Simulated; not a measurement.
# GaN: single-point calculation (part 1 of 2)

GaN (slab, 20 atoms in the cell), computed with DFT PBE, scalar-relativistic, plane waves, PAW, no spin polarisation.

The structure derives from an entry of the Crystallography Open Database. It belongs to a series of runs on one base structure; here: the substrate alone at its places in the stack. Figures and captions count atoms from 1; the log counts them from 0 in places.

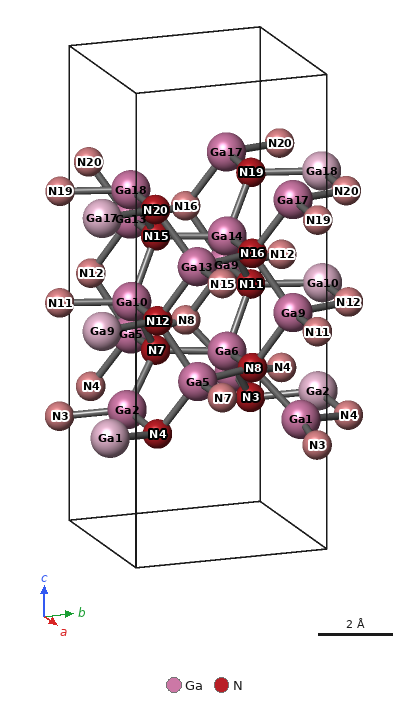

**Figure 1.** The structure as given in the input (ball-and-stick view of the cell of the calculation, with the vacuum cut short, seen slightly off an axis; neighbours outside the cell are drawn fainter; atoms are numbered from 1 in the order of the input). Near neighbours in the crystal (not all of them lie inside the picture): Ga has 3 N at 1.85 to 1.98 Å; N has 3 Ga at 1.85 to 1.95 Å; Ga has 4 N at 1.94 to 2.00 Å; N has 4 Ga at 1.95 to 2.00 Å.

Results in brief:

```tsv
quantity	value
outcome	converged
electrons treated	180
free energy	−41672.4959 eV
work function, top face	4.52 eV
work function, bottom face	5.20 eV
Fermi energy	−0.768 eV
gap on the k-point mesh	1.00 eV
work function (upper face)	4.52 eV
largest force (length of the vector)	2.242 eV/Å
hardware	8 threads of Intel Xeon @ 2.70GHz, 189 GiB of memory available, shared host
wall time	43 s (CPU time 5.5 min)
peak memory	4 GiB
```

Warnings of the run: the exchange-correlation potential is rough where the density is thin.

Input file:
```yaml
crystal:
  lattice:
    - [5.2430304496, 0.0, 0.0]
    - [0.0, 5.5744824363, 0.0]
    - [0.0, 0.0, 28.9001409473]
  atoms:
    - { symbol: Ga, position: [0.9884310659, 0.8684308667, 0.2706969658] }
    - { symbol: Ga, position: [0.4886544754, 0.1321435648, 0.2706258087] }
    - { symbol: "N", position: [0.3367004104, 0.8311535815, 0.2626060257] }
    - { symbol: "N", position: [0.8368110161, 0.1693583939, 0.2623139109] }
    - { symbol: Ga, position: [0.962880737, 0.3363864421, 0.3166150022] }
    - { symbol: Ga, position: [0.4628301597, 0.6642026401, 0.3169113345] }
    - { symbol: "N", position: [0.339005556, 0.333946826, 0.3184187866] }
    - { symbol: "N", position: [0.8390341325, 0.6665459485, 0.3184649806] }
    - { symbol: Ga, position: [0.9643772727, 0.835232951, 0.3752489167] }
    - { symbol: Ga, position: [0.4641790105, 0.1647715618, 0.3750752132] }
    - { symbol: "N", position: [0.3410445783, 0.8311912298, 0.3742084722] }
    - { symbol: "N", position: [0.8408672867, 0.1687929526, 0.3737080359] }
    - { symbol: Ga, position: [0.9630333988, 0.3338856073, 0.4295567792] }
    - { symbol: Ga, position: [0.4638002017, 0.6646480622, 0.4301115825] }
    - { symbol: "N", position: [0.3378911236, 0.3343035514, 0.4305148078] }
    - { symbol: "N", position: [0.8382663315, 0.6659239316, 0.4306044949] }
    - { symbol: Ga, position: [0.9651021313, 0.8355088361, 0.4863198717] }
    - { symbol: Ga, position: [0.4636703356, 0.1600473342, 0.4850022895] }
    - { symbol: "N", position: [0.3318221925, 0.8361616461, 0.4833114205] }
    - { symbol: "N", position: [0.8309964268, 0.1608437126, 0.4827405638] }
basis:
  ecutwfc: 420
kpoints:
  mp_grid: { grid: [7, 6, 1] }
hamiltonian:
  xc: pbe
scf:
  occupations: { method: gaussian, width: 0.1 }
output:
  forces: true
  stress: true
  eigenvalues: true
  write_density: true
  write_potential: true
  elf: true
  volumetric_format: npy
efield:
  axis: 3
  dipole_correction: true
  ramp_width: 0.04
```

Run as:
```bash
dft run input.yaml --threads 8 --pin off --max-ram 20480MiB --backend cpu --events-out ev --progress --plain --runs-dir out
```

The program's output:
```
Engine: dft, x86_64-unknown-linux-gnu
Pseudopotentials: kind: paw
Pseudopotential: Ga, paw, valence charge 13, recommended cutoff 420 eV (normal), Ga.paw
Pseudopotential: N, paw, valence charge 5, recommended cutoff 420 eV (normal), N.paw
Functional definition: PBE
  parameter kappa = 0.804
  parameter beta = 0.06672455060314922
  exchange = pbe_x(kappa = kappa, mu = beta*pi^2/3)
  correlation = pbe_c(beta = beta)
Crystal: 20 atoms, lattice volume = 844.670 Å³
Basis set: ecut = 420 eV, 16555 PW (Γ), exchange–correlation on 72×80×400 points (8 copies of the dense FFT grid, shifted against one another)
Bands: 110, of which v1, the nominal top of the filled ones, is band 90 counted from 1 (89 counted from 0)
Symmetry: 1 space group operations
Space group: P1 (ITA 1), of the structure as read, at distance tolerance 9.5e-5 Å
k-points: 22 of 42 (time reversal used)
Non-local potential: Ga, projectors of the file, l = 0: 2, l = 1: 2, l = 2: 3, l = 3: 1
Non-local potential: N, projectors of the file, l = 0: 2, l = 1: 2, l = 2: 1
PAW form: soft (Blöchl's): semilocal exchange-correlation on the pseudo side does not see the compensation charge
PAW one-centre angular grid: Ga, 590 points (default); XC on 64 Gauss nodes
PAW one-centre angular grid: N, 110 points (default); XC on 64 Gauss nodes
Initial density: superposition of atomic densities (neutral atoms: chi_scale 0, normalization atom), corrected by the library's trained network
Initial wavefunctions: pseudopotential atomic-orbital guess
Functional: x = pbe(κ = 0.804, μ = 0.2195149727645171), c = pbe(β = 0.06672455060314922)
SCF iter   1: F=—  HF=-41672.491613 eV  |F-HF|=—  |Δ(HF+E_count)|=         —  Δρ=1.65e-3  dr2=4.27e-2  ethr=1.77e-3  p=0.077 e·Å  D=1.64e-2 V/Å  ΔV_dip=-0.47 eV  dr2_dipole=3.18e-3  V_vac-E_F(+/−)=4.49/4.96 eV  ⟨swp⟩=6.7  Hψ=9889  notcnv=0  defer=130
efield: sawtooth ramp at fractional position 0.8543 (placed from the atoms, in the widest stretch of the axis that holds none; the zero of the levels goes with the place), width 0.0400; the density the first Hamiltonian is built on has a dipole p = 0.077 e·Å; the dipole correction subtracts the counter field D = 1.64e-2 V/Å, which shifts the + side's vacuum level by -0.47 eV against the − side's; the planar-averaged density in the ramp window peaks in size at 1.6e-6 e/Å³
preconditioner: auto → Resta (q_TF=auto, 2.109 Å⁻¹)  ε∞=2.3  [insulator: Δε(μ)=0.978 eV  Ē_g=15.220 eV  σ=0.100 eV  W_gap=1.00  n_scr=134 (ndim 8)  ℏωp=17.1 eV  f_vac=0.677  D(μ)=0.00/eV (n_scr^D=0)  ε∞_Penn≈2.3  vacuum switching on, ρ_ref=1.7e-2 e/Å³]
SCF iter   2: F=—  HF=-41672.496506 eV  |F-HF|=—  |Δ(HF+E_count)|=   4.89e-3  Δρ=1.16e-3  dr2=1.33e-2  ethr=2.37e-5  p=0.120 e·Å  D=2.56e-2 V/Å  ΔV_dip=-0.74 eV  dr2_dipole=1.09e-3  V_vac-E_F(+/−)=4.49/5.23 eV  ⟨swp⟩=2.0  Hψ=4592  notcnv=0  defer=184
SCF iter   3: F=—  HF=-41672.495379 eV  |F-HF|=—  |Δ(HF+E_count)|=   1.13e-3  Δρ=5.29e-4  dr2=1.88e-3  ethr=7.38e-6  p=0.105 e·Å  D=2.24e-2 V/Å  ΔV_dip=-0.65 eV  dr2_dipole=8.23e-5  V_vac-E_F(+/−)=4.51/5.16 eV  ⟨swp⟩=2.0  Hψ=2727  notcnv=0  defer=184
SCF iter   4: F=—  HF=-41672.495994 eV  |F-HF|=—  |Δ(HF+E_count)|=   6.15e-4  Δρ=2.32e-4  dr2=5.24e-4  ethr=1.04e-6  p=0.111 e·Å  D=2.38e-2 V/Å  ΔV_dip=-0.69 eV  dr2_dipole=1.55e-5  V_vac-E_F(+/−)=4.50/5.19 eV  ⟨swp⟩=2.9  Hψ=3973  notcnv=0  defer=184
SCF iter   5: F=—  HF=-41672.496058 eV  |F-HF|=—  |Δ(HF+E_count)|=   6.40e-5  Δρ=6.29e-5  dr2=3.30e-5  ethr=2.91e-7  p=0.111 e·Å  D=2.37e-2 V/Å  ΔV_dip=-0.68 eV  dr2_dipole=4.83e-8  V_vac-E_F(+/−)=4.51/5.20 eV  ⟨swp⟩=2.0  Hψ=3100  notcnv=0  defer=184
SCF iter   6: F=—  HF=-41672.495885 eV  |F-HF|=—  |Δ(HF+E_count)|=   1.73e-4  Δρ=2.93e-5  dr2=5.63e-6  ethr=1.84e-8  p=0.111 e·Å  D=2.37e-2 V/Å  ΔV_dip=-0.68 eV  dr2_dipole=1.93e-8  V_vac-E_F(+/−)=4.51/5.20 eV  ⟨swp⟩=2.3  Hψ=3973  notcnv=0  defer=229
SCF iter   7: F=—  HF=-41672.495889 eV  |F-HF|=—  |Δ(HF+E_count)|=   4.27e-6  Δρ=1.70e-5  dr2=3.03e-6  ethr=3.13e-9  p=0.110 e·Å  D=2.37e-2 V/Å  ΔV_dip=-0.68 eV  dr2_dipole=8.52e-9  V_vac-E_F(+/−)=4.51/5.20 eV  ⟨swp⟩=2.0  Hψ=3936  notcnv=0  defer=235
SCF iter   8: F=—  HF=-41672.495889 eV  |F-HF|=—  |Δ(HF+E_count)|=   3.57e-9  Δρ=4.49e-6  dr2=1.63e-7  ethr=1.69e-9  p=0.110 e·Å  D=2.36e-2 V/Å  ΔV_dip=-0.68 eV  dr2_dipole=2.21e-11  V_vac-E_F(+/−)=4.52/5.20 eV  ⟨swp⟩=2.0  Hψ=3868  notcnv=0  defer=238
SCF iter   9: F=-41672.495889 eV  HF=-41672.495889 eV  |F-HF|=7.57e-9  |Δ(HF+E_count)|=   1.51e-7  Δρ=2.38e-6  dr2=4.91e-8  ethr=5.56e-11  p=0.110 e·Å  D=2.36e-2 V/Å  ΔV_dip=-0.68 eV  dr2_dipole=2.16e-11  V_vac-E_F(+/−)=4.52/5.20 eV  ⟨swp⟩=26.4  Hψ=23146  notcnv=0
SCF 1 converged in 9 iterations: F = -41672.495889 eV  dr2 = 4.91e-8
  greatest PAW one-centre occupation: 0.996 electrons in one spin orbital (limit 2), on the Ga atom at site 1 (counted from 0), in its partial waves of l = 2
WARN: The output density's exchange-correlation potential varies sharply where the density is thin. Do not read a vacuum level from v_tot or v_xc, or from such a field of the output density. On a cell that repeats whose density bears no net charge and no dipole along the vacuum's axis use v_es (v_loc + v_h of the components); under efield.dipole_correction with no amplitude use v_es + v_field, which holds any external_charges[].barrier, or the levels of the report's work_function block, which leave it out; under a non-zero efield.amplitude the vacuum is tilted and has no level; on a cell that repeats and bears such a dipole with no correction it is tilted too, and efield.dipole_correction with no amplitude gives each side of its ramp a level where efield: is served; in a cell that repeats whose density bears a net charge (total_charge, or a fill off its count) it is curved and has none; of a slab under crystal.periodic whose density bears no net charge use v_es, which has a level on each side, short of where the two are joined; of another it falls or rises all the way out and has none; of a slab beside external_charges read slab_vacuum_level instead, which it has where they leave it neutral. The grid or the basis barely resolves most such structure, and the values can differ between equally converged runs; as a rule a tighter scf.convergence.dr2_threshold does not remove it. Where the density itself ripples (under the LDA too) a higher basis.ecutwfc lessens it. The files hold the spikes' plane waves up to the density's cutoff. Files: v_tot_of_output_density and the like, and their columns of v_z.tsv (output.write_potential); v_xc_of_output_density and the like, and their columns of v_comp_z.tsv (output.write_potential_components). Measured: with its Gaussian average of σ = 0.25 Å subtracted twice, the exchange-correlation potential is over 0.1 eV at 51 of the grid points where the equally averaged density (valence and model cores) is under 1e-3 e/Å³, and 0.172 eV at the most among them, at an averaged density of 1.3e-7 e/Å³. The input density's (outcome.potential() and, of a run that writes arrays, v_tot and v_xc) is over 0.1 eV, so measured, at 1 points of its own thin density, 0.117 eV at the most. See output.write_potential in the manual, Limitations
SCF converged after 9 iterations
Free energy (F): -41672.495889 eV
Harris-Foulkes:  -41672.495889 eV  (|F-HF|=7.57e-9)
Internal energy: -41672.495889 eV  (E = F + TS)
E sigma→0 (E₀):  -41672.495889 eV
Fermi energy:    -0.768076 eV
Dipole field:    D = 0.023633 V/Å  (p = 0.110317 e·Å, saw-weighted, corrected)
Work function:   Φ+ = 4.5155 eV   Φ− = 5.1985 eV
Levels:          The Fermi level and band energies are counted from a zero that moves with the ramp; work functions are not
--- Per-component energies (eV) ---
  E_band       = -2028.240565
  E_kinetic    = 2446.949100
  E_local      = -277406.912139  (includes V_loc(G=0)·N_el)
  E_nonlocal   = 4737.877609
  E_hartree    = 136941.905935
  E_xc         = -1279.364058
  E_vxc        = -1328.841886  (∫ρ·V_xc dr)
  E_paw        = -21194.997092  (= ΣΔE_a)
  E_vpaw       = -4361.034113  (= ΣTr[D̂ρ^β])
  E_aug_tail   = 0.000372  (compensation charges beyond the density's cutoff)
  E_efield     = 0.001304  (sawtooth field / dipole correction)
  E_vefield    = -0.091336  (∫n·V_field dr)
  E_ewald      = 114082.043080
  E_smearing   = -0.000000  (= −TS)
  E_closure    = 0.000000  (closes the sum)
  Σ components = -41672.495889   (vs F -41672.495889, Δ=0.00e0)
--- Forces (eV/Å), atoms counted from 1 ---
  atom   1  Ga     0.01132369     0.01188051    -0.01979987
  atom   2  Ga     0.00938145    -0.01338034    -0.01865749
  atom   3  N      0.00180190    -0.00821960    -0.01279719
  atom   4  N      0.00022525     0.01042489    -0.01120980
  atom   5  Ga    -0.02482970    -0.02921602     0.01719810
  atom   6  Ga    -0.02667336     0.03893454     0.02233584
  atom   7  N     -0.00089534     0.00587443     0.04363537
  atom   8  N     -0.00188341    -0.01231178     0.05062018
  atom   9  Ga     0.08153478     0.11149410     0.00340216
  atom  10  Ga     0.08270644    -0.11806852    -0.00433053
  atom  11  N      0.02438795    -0.02753472    -0.16671664
  atom  12  N      0.01392583     0.00698297    -0.13303114
  atom  13  Ga    -0.17875034    -0.20283857     0.38037964
  atom  14  Ga    -0.17209768     0.27034398     0.26491663
  atom  15  N     -0.13738369     0.27005248     0.22251115
  atom  16  N     -0.09242422    -0.37223680     0.33053796
  atom  17  Ga     0.83528940     1.36612102    -1.56874711
  atom  18  Ga     0.98924550    -1.24987138    -1.28228393
  atom  19  N     -0.70758027     0.38085385     0.94275152
  atom  20  N     -0.70740728    -0.43927336     0.93919514
  max |Σ_I F_I| component: 1.03e-4 eV/Å
--- Stress (GPa, compression-positive) ---
       -0.412091       0.016748       0.097047
        0.016748      -0.157737       0.034986
        0.097047       0.034986      -0.257486
  P = ⅓ Tr σ = -0.2758 GPa (-2.758 kbar)
--- Band table (eV; the first three rows and the last of 22) ---
```
